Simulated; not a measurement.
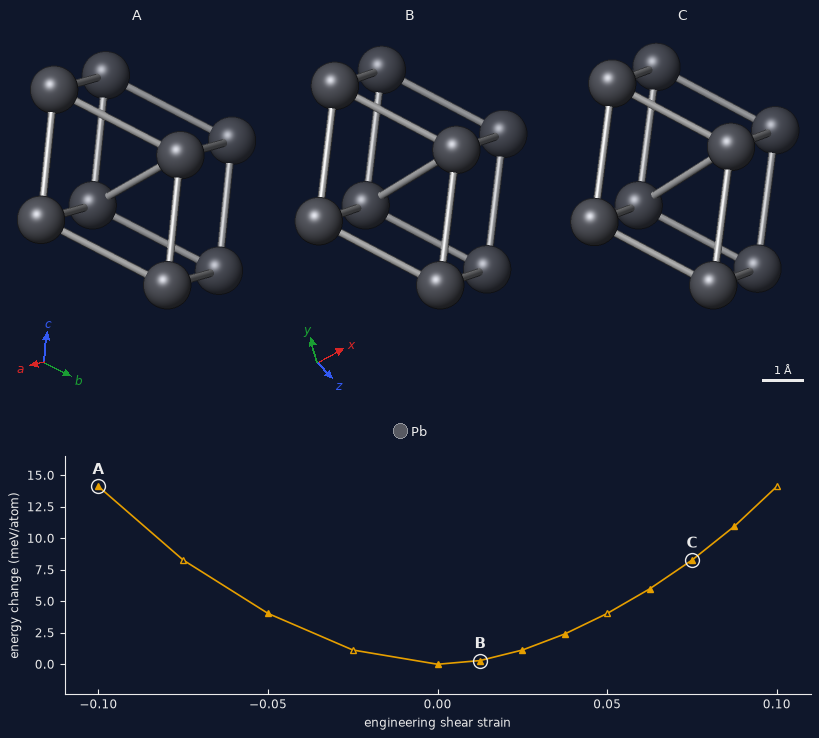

A crystal of Pb (Im-3m): the cell is strained in shear in the xy plane, with the atoms kept at their fractional coordinates. x, y and z are the Cartesian axes of the input. The lettered frames are marked on the plot. Hollow markers are points alike by symmetry, not computed again. A ball-and-stick model of the cell of the calculation, seen slightly off an axis.

These are results of DFT LDA, scalar-relativistic, plane waves, PAW, not measurements. Set-up: plane-wave cutoff 420 eV; k-point mesh 18 × 18 × 18; occupations gaussian; smearing width 0.15 eV; no spin polarisation. Energies (free energies at the smearing named) are counted from the cell as listed in its source, which wasn't relaxed.

### What does the scan show?

Of the computed points the lowest is at the strain 0.00, 0.0 meV/atom. At the ends of the scan the energy is 14.1 meV/atom (−0.10) and 14.1 meV/atom (0.10). The unrelaxed reference is under a pressure of −3.1 GPa. The distortion takes the space group from Im-3m to Fmmm. At the strain −0.10 the cell of the drawing goes a 3.429 → 3.544 Å, b 3.429 → 3.544 Å, c 3.429 → 3.316 Å, γ 109.5° → 112.1°.

Cost: 9 of the runs behind this (LDA single point) took 1.2 to 5.7 s of wall time each (median 5 s), on one thread (processor not recorded). The program was a development build.
